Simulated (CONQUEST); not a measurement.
**Sn: 7 runs along one coordinate**

System: Sn (I4₁/amd, 4 atoms in the cell).
Method: Kohn-Sham DFT of a periodic cell, PBEsol, PseudoDojo NC PBEsol, no spin polarisation (CONQUEST 1.3).

The 7 runs differ only in the geometry, by an even scaling of the cell at fixed fractional positions. The structure derives from a Materials Project entry.

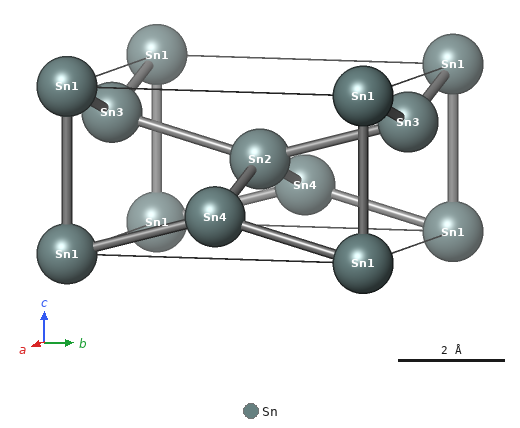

Figure 1. The structure of run 4 (ball-and-stick view of the cell of the calculation, set on other vectors, seen slightly off an axis; atoms are numbered from 1 in the order of the input). An atom can appear more than once, as a periodic image.

### Input of run 4
```
IO.Title Sn
IO.Coordinates coords.dat
IO.FractionalAtomicCoords T
IO.Iprint 2
IO.Iprint_init 1
General.NumberOfSpecies 1
General.PseudopotentialType hamann
AtomMove.TypeOfRun static
AtomMove.FullStress T
Grid.PointsAlongX 32
Grid.PointsAlongY 60
Grid.PointsAlongZ 60
DM.SolutionMethod diagon
Diag.MPMesh T
Diag.GammaCentred T
Diag.MPMeshX 8
Diag.MPMeshY 5
Diag.MPMeshZ 5
Diag.kT 0.00183747
minE.SCTolerance 1e-6
SC.MaxIters 100
IO.AtomChargeOutput T
%block ChemicalSpeciesLabel
1 118.710 Sn
%endblock
```

Command:
```bash
OMP_NUM_THREADS=1 Conquest
```

Lattice vectors (Å) and fractional positions of run 4:
```
   3.198604    0.000000    0.000000
   0.000000    5.880281    0.000000
   0.000000    0.000000    5.880281
Sn  0.000000  0.000000  0.000000
Sn  0.500000  0.500000  0.500000
Sn  0.250000  0.000000  0.500000
Sn  0.750000  0.500000  0.000000
```

Run 3 has the same physical settings and fractional positions; its lattice vectors (Å) are:
```
   3.177136    0.000000    0.000000
   0.000000    5.840815    0.000000
   0.000000    0.000000    5.840815
```

### Results, with one run withheld

```csv
run,volume per atom (Å³),"free energy per atom, from the lowest run given (meV)",pressure (GPa)
1,25.991,8.05,2.80
2,26.544,0.89,1.32
3,27.097,?,?
4,27.650,0.00,−1.05
5,28.203,5.10,−1.96
6,28.756,13.68,−2.92
7,29.309,25.06,−3.61
```

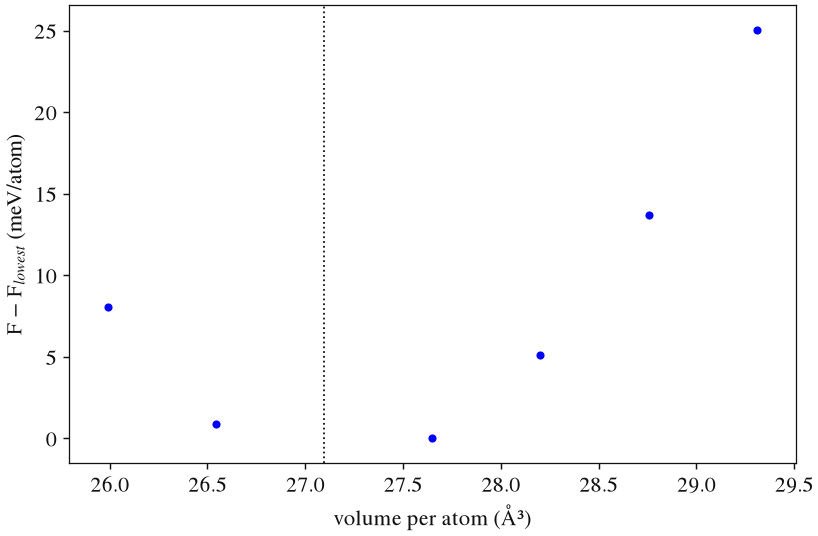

Figure 2. Free energy per atom of the runs given; the dotted line marks run 3.

What should run 3 give?

A cubic polynomial in V^(−2/3) (the Birch–Murnaghan form), fitted to the 6 runs given, misses them by at most 0.07 meV per atom. With x = V^(−2/3) − 0.10923 Å⁻², it reads F = 0.27384 − 2609.7 x + 8.857e+05 x² + 2.3151e+06 x³ (meV per atom). At run 3 it gives −1.62 meV per atom, and the run itself gives −1.63. The slope of the fit gives a pressure −dF/dV of 0.12 GPa there, and the run prints −0.07 GPa. The two needn't agree exactly: the fit is approximate, and the printed stress carries an error of its own. The fit has its minimum at 27.152 Å³ per atom, where V d²F/dV² gives 57.6 GPa. Cell shape and fractional positions are held, so this is the stiffness under even scaling; the relaxed bulk modulus wasn't computed.

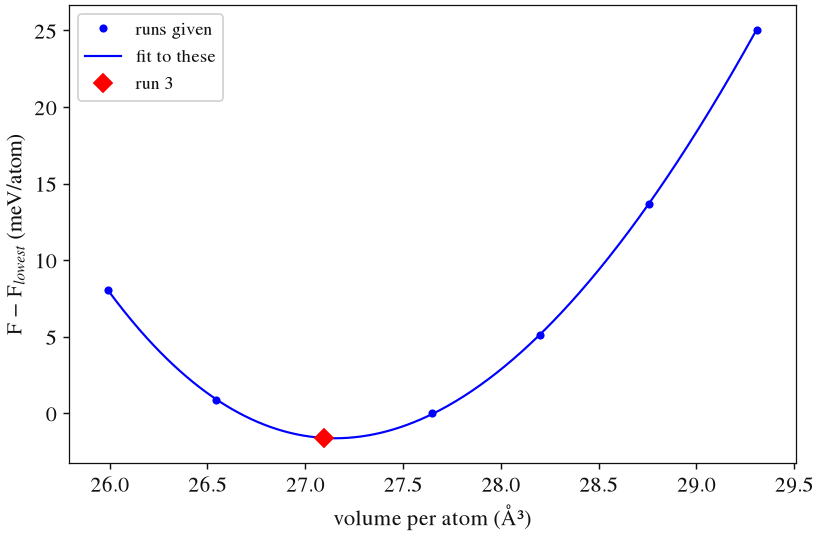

Figure 3. The fit and the withheld run.

### Some lines of the output (run 3)
```
[...]
          DFT Total Energy                 :      -314.465960745593179 Ha
          Free Energy (E-TS)               :      -314.473148326612147 Ha
          DFT Total Energy                 :      -314.471323875163307 Ha
          Free Energy (E-TS)               :      -314.472455498493446 Ha
          DFT Total Energy                 :      -314.471680162604230 Ha
          Free Energy (E-TS)               :      -314.472459286096353 Ha
          DFT Total Energy                 :      -314.471681367145379 Ha
          Free Energy (E-TS)               :      -314.472459353378667 Ha
          DFT Total Energy                 :      -314.471681342920533 Ha
          Free Energy (E-TS)               :      -314.472459264893985 Ha
          DFT Total Energy                 :      -314.471681261336244 Ha
      | Free Energy as E-TS      =      -314.472459264893985 Ha
      |* DFT total energy        =      -314.471681261336244 Ha
    force: Average pressure:     -0.07358836 GPa
```

Notes: With a small basis of atomic orbitals these values can differ much from converged plane-wave results.

Run times: 7 timed runs behind this (PBEsol equation of state) needed 41 to 47 s of wall time each (median 43 s), on one thread of Intel Xeon Platinum 8488C (Sapphire Rapids). The hosts were shared with other jobs, which can slow a run.
